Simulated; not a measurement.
## Geometry relaxation of Si$_{5}$O$_{12}$ (charge +2) (part 2 of 4)

Si$_{5}$O$_{12}$ (defect cell, 17 atoms in the cell, total charge +2); DFT PBE, scalar-relativistic, plane waves, PAW, PAW set soft_1, no spin polarisation; cutoff 420 eV, 2×2×2 k-mesh, Fermi–Dirac smearing of 0.02 eV. The structure derives from a Materials Project entry. It belongs to a series of runs on one base structure; here: end point B relaxed.

Geometry of the input (Å; fractional positions):
```
7.3006  0.0000  0.0000
-3.6503  6.3225  0.0000
0.0000  0.0000  7.0051
Si 0.5339  0.7669  0.4167
Si 0.2331  -0.2331  1.0833
Si 0.2331  0.4661  0.7500
Si 0.7669  0.2331  0.5833
Si 0.7669  0.5339  0.2500
O  0.6123  0.3877  0.0833
O  -0.0000  0.6829  0.1667
O  0.7753  0.3877  0.4167
O  0.6829  0.6829  0.3333
O  0.3171  0.3171  0.8333
O  0.6123  0.2247  0.7500
O  0.2247  0.6123  0.9167
O  0.3171  0.0000  0.0000
O  -0.0000  0.3171  0.6667
O  0.3877  0.7753  0.2500
O  0.3877  0.6123  0.5833
O  0.6829  0.0000  0.5000
```

### What the program printed, continued
```
relax step  27: F+E_penalty+E_count = -9991.06126177 eV  Δ(F+E_penalty+E_count) = -8.725e-1 eV  max|allowed force component| = 1.505e0 eV/Å  Δτ_max = 0.1947 Å  (10 SCF iters, dr2 threshold 1.00e-4 eV, accepted)
preconditioner: auto → Resta (q_TF=auto, 2.205 Å⁻¹)  ε∞=2.8  [insulator: Δε(μ)=0.667 eV  Ē_g=14.780 eV  σ=0.020 eV  W_gap=1.00  n_scr=70 (ndim 8)  ℏωp=19.6 eV  f_vac=0.362  D(μ)=0.00/eV (n_scr^D=0)  ε∞_Penn≈2.8  vacuum switching on, ρ_ref=1.6e-2 e/Å³]
preconditioner: auto → LDOS  [metal: Δε(μ)=0.017 eV  Ē_g=14.365 eV  σ=0.020 eV  W_gap=0.21  n_scr=70 (ndim 8)  ℏωp=19.4 eV  f_vac=0.362  D(μ)=17.42/eV (n_scr^D=162)  β→1.0]
  greatest PAW one-centre occupation: 0.882 electrons in one spin orbital (limit 2), on the O atom at site 12 (counted from 0), in its partial waves of l = 0
relax step  28: F+E_penalty+E_count = -9991.31091450 eV  Δ(F+E_penalty+E_count) = -2.497e-1 eV  max|allowed force component| = 1.792e0 eV/Å  Δτ_max = 0.1958 Å  (8 SCF iters, dr2 threshold 1.00e-4 eV, accepted)
preconditioner: auto → Resta (q_TF=auto, 2.205 Å⁻¹)  ε∞=2.8  [insulator: Δε(μ)=0.191 eV  Ē_g=14.690 eV  σ=0.020 eV  W_gap=0.98  n_scr=70 (ndim 8)  ℏωp=19.6 eV  f_vac=0.363  D(μ)=0.31/eV (n_scr^D=0)  ε∞_Penn≈2.8  vacuum switching on, ρ_ref=1.6e-2 e/Å³]
relax step  29: F+E_penalty+E_count = -9991.06209645 eV  Δ(F+E_penalty+E_count) = +2.488e-1 eV  max|allowed force component| = 2.794e0 eV/Å  Δτ_max = 0.1317 Å  (8 SCF iters, dr2 threshold 1.00e-4 eV, rejected (line search))
preconditioner: auto → Resta (q_TF=auto, 2.205 Å⁻¹)  ε∞=2.8  [insulator: Δε(μ)=0.481 eV  Ē_g=14.792 eV  σ=0.020 eV  W_gap=1.00  n_scr=70 (ndim 8)  ℏωp=19.6 eV  f_vac=0.360  D(μ)=0.00/eV (n_scr^D=0)  ε∞_Penn≈2.8]
preconditioner: auto → LDOS  [insulator: Δε(μ)=0.066 eV  Ē_g=14.387 eV  σ=0.020 eV  W_gap=0.68  n_scr=70 (ndim 8)  ℏωp=19.4 eV  f_vac=0.361  D(μ)=5.04/eV (n_scr^D=20)  ε∞_Penn≈2.8  β→1.0]
relax step  30: F+E_penalty+E_count = -9991.38748119 eV  Δ(F+E_penalty+E_count) = -7.657e-2 eV  max|allowed force component| = 1.375e0 eV/Å  Δτ_max = 0.0659 Å  (10 SCF iters, accepted)
preconditioner: auto → Resta (q_TF=auto, 2.205 Å⁻¹)  ε∞=2.8  [insulator: Δε(μ)=0.379 eV  Ē_g=14.413 eV  σ=0.020 eV  W_gap=1.00  n_scr=70 (ndim 8)  ℏωp=19.4 eV  f_vac=0.361  D(μ)=0.00/eV (n_scr^D=0)  ε∞_Penn≈2.8  vacuum switching on, ρ_ref=1.5e-2 e/Å³]
relax step  31: F+E_penalty+E_count = -9991.50624961 eV  Δ(F+E_penalty+E_count) = -1.188e-1 eV  max|allowed force component| = 6.295e-1 eV/Å  Δτ_max = 0.1000 Å  (7 SCF iters, dr2 threshold 1.00e-4 eV, accepted)
preconditioner: auto → Resta (q_TF=auto, 2.205 Å⁻¹)  ε∞=2.8  [insulator: Δε(μ)=0.363 eV  Ē_g=14.477 eV  σ=0.020 eV  W_gap=1.00  n_scr=70 (ndim 8)  ℏωp=19.4 eV  f_vac=0.362  D(μ)=0.01/eV (n_scr^D=0)  ε∞_Penn≈2.8  vacuum switching on, ρ_ref=1.5e-2 e/Å³]
relax step  32: F+E_penalty+E_count = -9991.53946771 eV  Δ(F+E_penalty+E_count) = -3.322e-2 eV  max|allowed force component| = 3.470e-1 eV/Å  Δτ_max = 0.0637 Å  (7 SCF iters, dr2 threshold 8.31e-5 eV, accepted)
preconditioner: auto → Resta (q_TF=auto, 2.205 Å⁻¹)  ε∞=2.8  [insulator: Δε(μ)=0.321 eV  Ē_g=14.452 eV  σ=0.020 eV  W_gap=1.00  n_scr=70 (ndim 8)  ℏωp=19.4 eV  f_vac=0.361  D(μ)=0.02/eV (n_scr^D=0)  ε∞_Penn≈2.8  vacuum switching on, ρ_ref=1.5e-2 e/Å³]
relax step  33: F+E_penalty+E_count = -9991.54068151 eV  Δ(F+E_penalty+E_count) = -1.214e-3 eV  max|allowed force component| = 1.477e-1 eV/Å  Δτ_max = 0.0680 Å  (6 SCF iters, dr2 threshold 2.52e-5 eV, accepted)
preconditioner: auto → Resta (q_TF=auto, 2.205 Å⁻¹)  ε∞=2.8  [insulator: Δε(μ)=0.341 eV  Ē_g=14.472 eV  σ=0.020 eV  W_gap=1.00  n_scr=70 (ndim 8)  ℏωp=19.4 eV  f_vac=0.361  D(μ)=0.01/eV (n_scr^D=0)  ε∞_Penn≈2.8  vacuum switching on, ρ_ref=1.5e-2 e/Å³]
relax step  34: F+E_penalty+E_count = -9991.55154950 eV  Δ(F+E_penalty+E_count) = -1.087e-2 eV  max|allowed force component| = 4.411e-2 eV/Å  Δτ_max = 0.0464 Å  (7 SCF iters, dr2 threshold 3.95e-6 eV, accepted)
preconditioner: auto → Resta (q_TF=auto, 2.205 Å⁻¹)  ε∞=2.8  [insulator: Δε(μ)=0.348 eV  Ē_g=14.467 eV  σ=0.020 eV  W_gap=1.00  n_scr=70 (ndim 8)  ℏωp=19.4 eV  f_vac=0.361  D(μ)=0.01/eV (n_scr^D=0)  ε∞_Penn≈2.8  vacuum switching on, ρ_ref=1.5e-2 e/Å³]
relax step  35: F+E_penalty+E_count = -9991.55190844 eV  Δ(F+E_penalty+E_count) = -3.589e-4 eV  max|allowed force component| = 1.872e-2 eV/Å  Δτ_max = 0.0048 Å  (7 SCF iters, accepted)
```

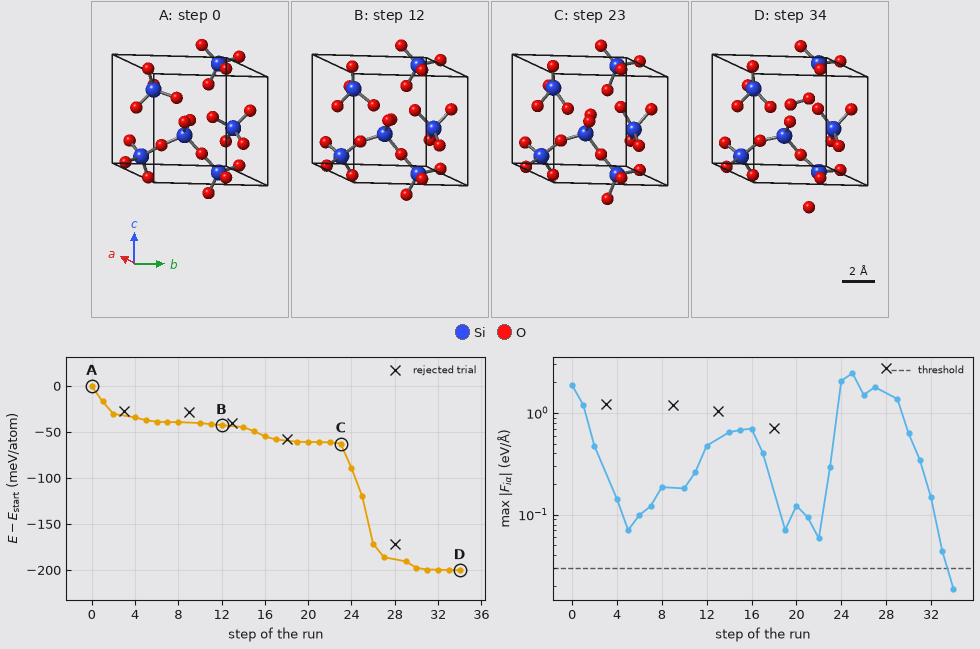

Figure 1. Frames of the relaxation (ball-and-stick view of the cell of the calculation (origin shifted), with bonded neighbours outside it, seen at an oblique angle) above the curves, on which the letters mark them (the first geometry is step 0 here and step 1 in the log).

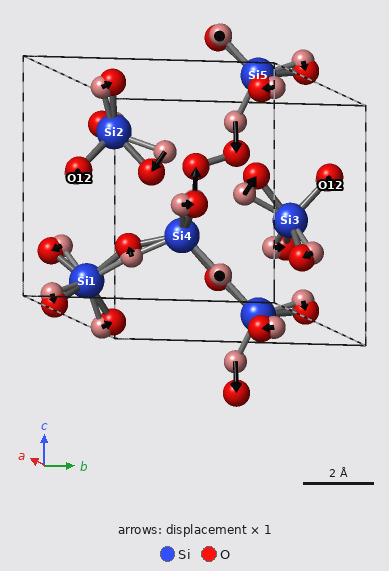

Figure 2. Start (faint) and end (solid) with the displacements as black arrows, at true length (ball-and-stick view of the cell of the calculation (origin shifted), with bonded neighbours outside it, seen at an oblique angle). Over 34 geometry steps the energy falls by 200 meV per atom. The largest force component goes from 1.9 to 0.019 eV/Å. The line search rejected the trial steps at points 3, 9, 13, 18, 28 (counted from 0) and went back. The largest moves, 0.98 Å, are those of O6 and O11. By element the largest moves are O 0.98 Å, Si 0.07 Å. The cell doesn't change. Among the contacts that change: O6–O11 2.621 → 1.252 Å, Si4–O11 1.604 → 2.340 Å, Si2–O12 1.604 → 1.682 Å, Si1–O17 1.603 → 1.658 Å. New near contacts form: O6–O11 (2.62 → 1.25 Å). Near contacts open: Si4–O11 (1.60 → 2.34 Å), Si5–O6 (1.60 → 2.34 Å). Among the angles that change: O12–Si2–O13 110.0° → 80.0°, Si1–O15–Si2 176.2° → 153.4°, Si4–O8–Si5 176.2° → 153.8°. (Atoms are counted from 1 in the order of the input.)

```
Free energy (F): -9991.551908 eV
Harris-Foulkes:  -9991.551908 eV  (|F-HF|=1.31e-8)
[...]
Internal energy: -9991.551874 eV  (E = F + TS)
E sigma→0 (E₀):  -9991.551891 eV
Entropy (-TS):   -0.000034 eV (-0.002 meV/atom)
Fermi energy:    -0.469419 eV
--- Per-component energies (eV) ---
  E_band       = -777.568467
  E_kinetic    = 2217.652514
  E_local      = -8206.422780  (includes V_loc(G=0)·N_el)
  E_nonlocal   = 730.139546
  E_hartree    = 3155.777562
  E_xc         = -1117.112716
  E_vxc        = -1303.071268  (∫ρ·V_xc dr)
  E_paw        = -4509.900527  (= ΣΔE_a)
  E_vpaw       = -527.428660  (= ΣTr[D̂ρ^β])
  E_aug_tail   = 0.009440  (compensation charges beyond the density's cutoff)
  E_ewald      = -2261.694913
  E_smearing   = -0.000034  (= −TS)
  E_closure    = -0.000000  (closes the sum)
  E_deformation_potential = 15.098949  (in the stress; not in F)
  Σ components = -9991.551908   (vs F -9991.551908, Δ=0.00e0)
--- Forces (eV/Å), atoms counted from 1 ---
  atom   1  Si    -0.00150832    -0.00087083     0.00000000
  atom   2  Si    -0.00577710    -0.00730353     0.00617134
  atom   3  Si    -0.00921360    -0.00135135    -0.00617134
  atom   4  Si     0.01738894     0.00470989     0.01871825
  atom   5  Si     0.01277335     0.01270432    -0.01871825
  atom   6  O      0.00578563    -0.01465241    -0.00413269
  atom   7  O     -0.00583199    -0.00372233     0.00992511
  atom   8  O     -0.00009724    -0.00005614     0.00000000
  atom   9  O      0.00247335     0.00016394    -0.00495353
  atom  10  O      0.00081789    -0.00242503     0.00827360
  atom  11  O     -0.00979654     0.01233671     0.00413269
  atom  12  O     -0.00031767    -0.00018340     0.00000000
  atom  13  O     -0.00169119     0.00192083    -0.00827360
  atom  14  O     -0.00613963    -0.00318949    -0.00992511
  atom  15  O      0.00069954    -0.00166291     0.00148081
  atom  16  O     -0.00109035     0.00143727    -0.00148081
  atom  17  O      0.00137865     0.00206001     0.00495353
  max |Σ_I F_I| component: 1.46e-4 eV/Å
--- Relaxed structure (35 steps of the walk, 30 accepted, 0 SCFs on fresh bases) ---
  F+E_penalty+E_count = -9991.55190844 eV   max|allowed force component| = 1.872e-2 eV/Å
  atoms:
    - { symbol: Si, position: [0.5316624082223242, 0.7658312041111621, 0.41666666666666663] }
    - { symbol: Si, position: [0.23816562930759183, -0.2319356210875969, 1.0913767484201704] }
    - { symbol: Si, position: [0.23816562930759166, 0.4701012503951883, 0.7419565849131629] }
    - { symbol: Si, position: [0.7640330117536183, 0.23014703048954055, 0.5780394692345401] }
    - { symbol: Si, position: [0.7640330117536183, 0.5338859812640776, 0.2552938640987931] }
    - { symbol: O, position: [0.6481720343012611, 0.4048549404642478, -0.05324548110025983] }
    - { symbol: O, position: [-0.008155588404646752, 0.6290586976869967, 0.16168574880260891] }
    - { symbol: O, position: [0.7057902377975501, 0.352895118898775, 0.41666666666666663] }
    - { symbol: O, position: [0.675836430480602, 0.6903430437232446, 0.2924589644689393] }
    - { symbol: O, position: [0.29029203471189974, 0.3541269905322256, 0.9143427222032436] }
    - { symbol: O, position: [0.6481720343012614, 0.2433170938370133, 0.8865788144335928] }
    - { symbol: O, position: [0.29874285416580715, 0.6493714270829036, 0.9166666666666665] }
    - { symbol: O, position: [0.2902920347118999, -0.06383495582032597, -0.08100938886991012] }
    - { symbol: O, position: [-0.008155588404646641, 0.3627857139083565, 0.6716475845307246] }
    - { symbol: O, position: [0.3904875627568325, 0.8174159079462442, 0.27166970334338864] }
    - { symbol: O, position: [0.3904875627568324, 0.5730716548105881, 0.5616636299899446] }
    - { symbol: O, position: [0.6758364304806023, -0.014506613242642562, 0.540874368864394] }
```

### Trajectory as extended XYZ (Å, eV, eV/Å), 35 frames, from step=1 to step=35
```
17
Lattice="7.3006 0.0000 0.0000 -3.6503 6.3225 0.0000 0.0000 0.0000 7.0051" Properties=species:S:1:pos:R:3:forces:R:3 step=1 energy=-9988.14952
Si    1.0980    4.8489    2.9188    0.0061   0.0035   0.0000
Si    2.5523   -1.4736    7.5889    0.4480  -0.7980   0.6283
Si    0.0000    2.9472    5.2538   -0.4671   0.7870  -0.6283
Si    4.7482    1.4736    4.0863    0.8307  -0.4041  -0.7650
Si    3.6503    3.3753    1.7513    0.0654   0.9214   0.7650
O     3.0552    2.4511    0.5838   -0.8238  -1.3954  -1.6898
O    -2.4928    4.3176    1.1675   -0.0384   0.0984   0.0069
O     4.2454    2.4511    2.9188    0.0739   0.0427   0.0000
O     2.4928    4.3176    2.3350    0.0628   0.0821  -0.0961
O     1.1575    2.0049    5.8376    1.5631  -1.0475   0.8370
O     3.6503    1.4204    5.2538   -1.6203  -0.0158   1.6898
O    -0.5951    3.8714    6.4214    0.0126   0.0073   0.0000
O     2.3150    0.0000    0.0000   -0.1256   1.8774  -0.8370
O    -1.1575    2.0049    4.6701    0.0660  -0.0825  -0.0069
O     0.0000    4.9021    1.7513   -0.1113   0.0132  -0.0628
O     0.5951    3.8714    4.0863   -0.0442  -0.1030   0.0628
O     4.9855    0.0000    3.5026    0.1025   0.0134   0.0961
17
Lattice="7.3006 0.0000 0.0000 -3.6503 6.3225 0.0000 0.0000 0.0000 7.0051" Properties=species:S:1:pos:R:3:forces:R:3 step=2 energy=-9988.43497
Si    1.0942    4.8467    2.9188    0.0438   0.0253   0.0000
Si    2.5530   -1.4503    7.5779    0.2379  -0.5847   0.4672
Si    0.0205    2.9361    5.2648   -0.3874   0.4984  -0.4672
Si    4.7353    1.4722    4.1084    0.6266  -0.2316  -0.6102
Si    3.6426    3.3648    1.7292    0.1128   0.6585   0.6102
O     3.0447    2.4163    0.5468   -0.5257  -0.9440  -1.1267
O    -2.4991    4.3239    1.1486   -0.0637   0.0141  -0.0312
O     4.2387    2.4472    2.9188    0.0316   0.0183   0.0000
O     2.4865    4.3120    2.3198    0.0442   0.0165  -0.1556
O     1.2017    1.9973    5.8692    1.0420  -0.5924   0.5419
O     3.6149    1.4287    5.2908   -1.0804   0.0167   1.1267
O    -0.5804    3.8799    6.4214    0.0390   0.0225   0.0000
O     2.3306    0.0420   -0.0316    0.0079   1.1986  -0.5419
O    -1.1552    1.9963    4.6890   -0.0197  -0.0622   0.0312
O    -0.0074    4.9146    1.7508   -0.1279   0.0538  -0.0371
O     0.6022    3.8587    4.0868   -0.0173  -0.1376   0.0371
O     4.9775   -0.0026    3.5178    0.0364   0.0300   0.1556
17
Lattice="7.3006 0.0000 0.0000 -3.6503 6.3225 0.0000 0.0000 0.0000 7.0051" Properties=species:S:1:pos:R:3:forces:R:3 step=3 energy=-9988.66288
Si    1.0834    4.8405    2.9188    0.2428   0.1402   0.0000
Si    2.5526   -1.4135    7.5611   -0.0859  -0.3823   0.1714
Si    0.0522    2.9174    5.2816   -0.3741   0.1167  -0.1714
Si    4.7080    1.4742    4.1506    0.3362  -0.0359  -0.4722
Si    3.6307    3.3401    1.6870    0.1370   0.3091   0.4722
O     3.0380    2.3308    0.4729   -0.0504  -0.0541  -0.0825
O    -2.5147    4.3299    1.1112   -0.0031  -0.0436  -0.1656
O     4.2275    2.4408    2.9188   -0.0593  -0.0342   0.0000
O     2.4726    4.2946    2.2845   -0.1653  -0.0247  -0.1852
O     1.2973    2.0122    5.9280    0.0759   0.0291   0.0199
O     3.5375    1.4656    5.3647   -0.0720  -0.0166   0.0825
O    -0.5539    3.8952    6.4214    0.0850   0.0491   0.0000
O     2.3913    0.1174   -0.0904    0.0631   0.0512  -0.0199
O    -1.1578    1.9797    4.7264   -0.0393   0.0191   0.1656
O    -0.0290    4.9347    1.7539   -0.0645   0.1279   0.1070
O     0.6088    3.8300    4.0837    0.0785  -0.1198  -0.1070
O     4.9555   -0.0059    3.5531   -0.1041  -0.1308   0.1852
17
Lattice="7.3006 0.0000 0.0000 -3.6503 6.3225 0.0000 0.0000 0.0000 7.0051" Properties=species:S:1:pos:R:3:forces:R:3 step=4 energy=-9988.60269 accepted=F
Si    1.0771    4.8368    2.9188   -0.2680  -0.1547   0.0000
Si    2.5590   -1.4779    7.5940   -0.1022   1.2170  -0.3995
Si   -0.0004    2.9551    5.2488    1.0028  -0.6970   0.3995
Si    4.7616    1.4490    4.0855   -0.8937   0.3811   0.9749
Si    3.6356    3.3992    1.7521   -0.1168  -0.9645  -0.9749
O     3.0309    2.3295    0.4883    0.1806   0.3168   0.3230
O    -2.5354    4.3234    1.0670   -0.1170  -0.0677  -0.0337
O     4.2236    2.4385    2.9188    0.0620   0.0358   0.0000
O     2.4228    4.3141    2.2104   -0.1308   0.3018   0.0417
O     1.3351    2.0811    5.9197   -0.3523   0.1741  -0.1614
O     3.5329    1.4601    5.3493    0.3646  -0.0020  -0.3230
O    -0.4915    3.9312    6.4214    0.0319   0.0184   0.0000
O     2.4698    0.1157   -0.0821   -0.0254  -0.3921   0.1614
O    -1.1737    1.9651    4.7706   -0.1171  -0.0675   0.0337
O    -0.1080    4.9855    1.8310    0.1797   0.0172   0.2722
O     0.6133    3.7362    4.0066    0.1048   0.1470  -0.2722
O     4.9475   -0.0589    3.6272    0.1960  -0.2642  -0.0417
17
Lattice="7.3006 0.0000 0.0000 -3.6503 6.3225 0.0000 0.0000 0.0000 7.0051" Properties=species:S:1:pos:R:3:forces:R:3 step=5 energy=-9988.72957
Si    1.0852    4.8415    2.9188   -0.0288  -0.0166   0.0000
Si    2.5543   -1.4314    7.5727   -0.0018   0.1337   0.0088
Si    0.0375    2.9278    5.2700    0.1149  -0.0684  -0.0088
Si    4.7251    1.4670    4.1308   -0.1193   0.0789   0.0332
Si    3.6330    3.3586    1.7068    0.0086  -0.1428  -0.0332
O     3.0379    2.3282    0.4769    0.0320   0.0744   0.0631
O    -2.5232    4.3233    1.0848   -0.0329  -0.0472  -0.0918
O     4.2241    2.4388    2.9188   -0.0050  -0.0029   0.0000
O     2.4480    4.2987    2.2453   -0.0214   0.0808  -0.1310
O     1.3108    2.0340    5.9264   -0.0721   0.0960  -0.0421
O     3.5352    1.4668    5.3607    0.0804  -0.0094  -0.0631
O    -0.5194    3.9151    6.4214    0.0819   0.0473   0.0000
O     2.4169    0.1182   -0.0888    0.0470  -0.1105   0.0421
O    -1.1678    1.9757    4.7528   -0.0573  -0.0049   0.0918
O    -0.0625    4.9650    1.7911   -0.1010   0.0761   0.0262
O     0.6183    3.7858    4.0465    0.0154  -0.1255  -0.0262
O     4.9468   -0.0293    3.5923    0.0593  -0.0589   0.1310
17
Lattice="7.3006 0.0000 0.0000 -3.6503 6.3225 0.0000 0.0000 0.0000 7.0051" Properties=species:S:1:pos:R:3:forces:R:3 step=6 energy=-9988.78114
Si    1.0840    4.8408    2.9188   -0.0400  -0.0231   0.0000
Si    2.5629   -1.4288    7.5778   -0.0391   0.0491   0.0227
Si    0.0440    2.9339    5.2649    0.0229  -0.0584  -0.0227
Si    4.7156    1.4656    4.1383   -0.0277  -0.0031   0.0678
Si    3.6271    3.3510    1.6993   -0.0166  -0.0224  -0.0678
O     3.0276    2.3175    0.4720    0.0229   0.0408   0.0693
O    -2.5211    4.2847    1.0354    0.0334  -0.0705  -0.0530
O     4.2095    2.4304    2.9188   -0.0140  -0.0081   0.0000
O     2.4310    4.3223    2.1796    0.0187   0.0374  -0.0472
O     1.3196    2.0503    5.9284   -0.0567   0.0009  -0.0060
O     3.5208    1.4632    5.3656    0.0468  -0.0006  -0.0693
O    -0.4328    3.9651    6.4214    0.0690   0.0398   0.0000
O     2.4354    0.1177   -0.0908   -0.0276  -0.0496   0.0060
O    -1.2002    1.9967    4.8022   -0.0444   0.0642   0.0530
O    -0.1176    5.0168    1.8469   -0.0041   0.0196   0.0281
O     0.6356    3.7122    3.9907    0.0149  -0.0133  -0.0281
O     4.9587   -0.0559    3.6580    0.0417  -0.0025   0.0472
```

The PBE relaxation behind this (17 atoms in its input) needed 3.8 min on one thread of Arm Neoverse V2, with a peak memory of 0.5 GiB. Command: `dft run input.yaml --threads 1 --pin off --max-ram 3072MiB --backend cpu --events-out ev --progress --plain --runs-dir out`. The host was shared, and the program was a development build.
